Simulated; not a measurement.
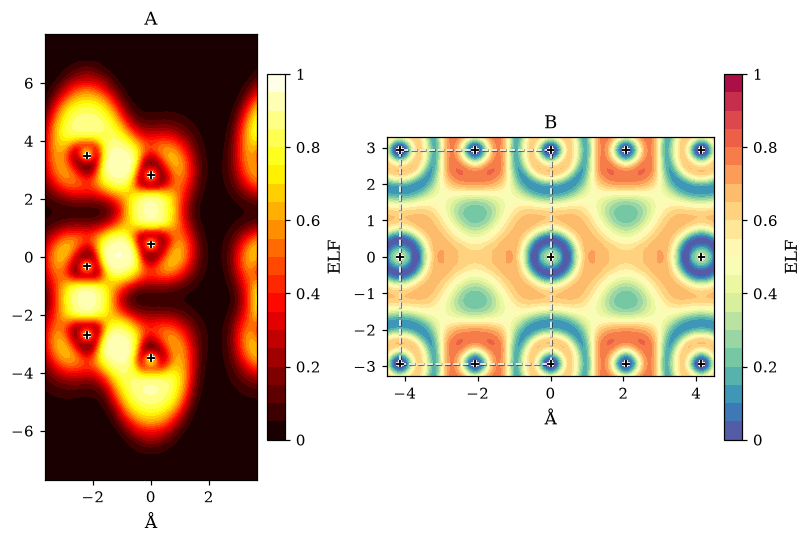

The ELF of 2 systems, each on a plane through atoms (crosses mark nuclei in the plane).

Theory: DFT PBEsol, scalar-relativistic, plane waves, PAW.

System 1: Ti3AlC, the (11̄0) plane of the conventional cell. Space group Pm-3m; a cell that goes back to a database of computed crystals (as listed there, or changed since), not necessarily the ambient phase; computed without spin polarisation.

```yaml
crystal:
  lattice:
    - [4.14084, 0.00000, 0.00000]
    - [0.00000, 4.14084, 0.00000]
    - [0.00000, 0.00000, 4.14084]
  atoms:
    - { symbol: Ti, position: [0.50000, 0.50000, 0.00000] }
    - { symbol: Ti, position: [0.50000, 0.00000, 0.50000] }
    - { symbol: Ti, position: [0.00000, 0.50000, 0.50000] }
    - { symbol: Al, position: [0.00000, 0.00000, 0.00000] }
    - { symbol: C, position: [0.50000, 0.50000, 0.50000] }
```

System 2: Si (slab), the (110) plane of the calculation cell, a cut from vacuum to vacuum. Relaxed with some atoms or directions held in place (force components of up to 0.6 eV/Å remain).

```
Si
1.0
     3.82489    0.00000    0.00000
    -1.91244    3.31245    0.00000
     0.00000    0.00000   24.12113
Si
6
Cartesian
  1.9125 1.1041 8.5000
  0.0000 2.2083 9.2968
  0.0000 2.2083 11.6621
  1.9125 1.1041 12.4243
  1.9125 1.1041 14.8176
  0.0000 2.2083 15.4882
```

Which map belongs to which system?

Answer. Panel A is system 2, Si: the plane holds Si. Si–Si (2.31 Å): the ELF peaks at about 0.95 between the atoms. Panel B is system 1, Ti3AlC: the plane holds Ti, Al and C. Ti–C (2.07 Å): the ELF peaks at about 0.75 in the valence shell of C, 0.6 Å from its nucleus, and is about 0.20 at the midpoint.

Wall times: PBEsol cell relaxation (5 atoms), 8.4 s on 2 threads of Arm Neoverse V2; PBEsol relaxation (6 atoms), 16 s on one thread of Intel Xeon 6975P-C (Granite Rapids). Launch command of the longer: `dft run input.yaml --threads 1 --pin off --max-ram 2560MiB --backend cpu --events-out ev --progress --plain --runs-dir out`. Each time covers all that its run computed. The hosts were shared, so the times are rough. The program was a development build.
